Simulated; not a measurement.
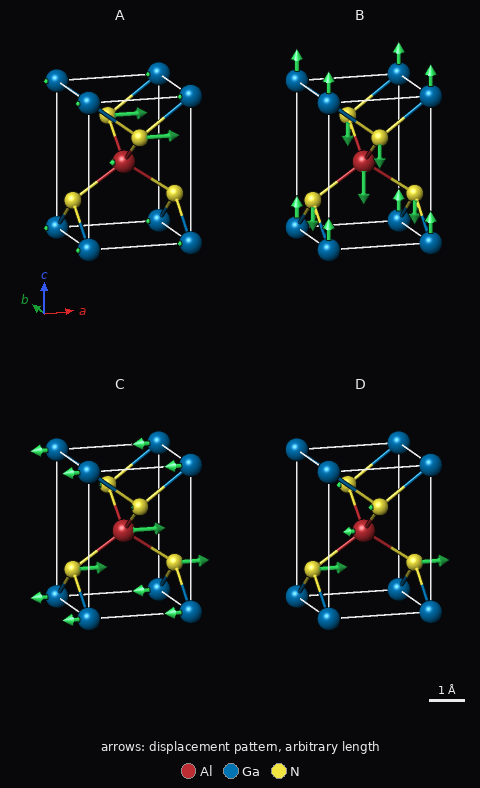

Four optical modes of solid AlGaN2 at the zone centre, in no order (one member of each degenerate set). Displacements are drawn as green arrows; their common scale and sign are arbitrary. The picture is a ball-and-stick view of the cell of the calculation, seen slightly off an axis.

Level of theory: DFT r2SCAN, scalar-relativistic, plane waves, PAW. Set-up: plane-wave cutoff 500 eV; k-point mesh 8 × 8 × 6; occupations gaussian; smearing width 0.05 eV; no spin polarisation.

Frequencies are those without the non-analytic (LO–TO) term.

Q: Order them from the lowest to the highest frequency (imaginary ones first).

A: C (264 cm⁻¹), B (446 cm⁻¹), A (583 cm⁻¹), D (675 cm⁻¹). C, E: All motion is along a; it mainly bends the Al–N, Ga–N bonds; the kinetic energy is shared as Al 47 %, Ga 36 %, N 17 %. B, B₂: The Al and N sublattices move against the Ga sublattice, along c; the kinetic energy is shared as Ga 43 %, Al 37 %, N 20 %. A, E: All motion is along a; it stretches the Ga–N bonds (1.95 Å); the kinetic energy is shared as N 87 %, Ga 8 %, Al 5 %. D, E: The Ga atoms hardly move; all motion is along a; it stretches short Al–N bonds (1.89 Å); the kinetic energy is shared as N 73 %, Al 27 %.

Timing: the r2SCAN phonon run behind this took 73 s on 2 threads of Intel Xeon Platinum 8259CL (Skylake/Cascade Lake), with a peak memory of 0.88 GiB. Command: `dft run input.yaml --threads 2 --pin off --max-ram 5120MiB --backend cpu --events-out ev --progress --plain --runs-dir out`. The host was shared, so the time is rough. The program was a development build.
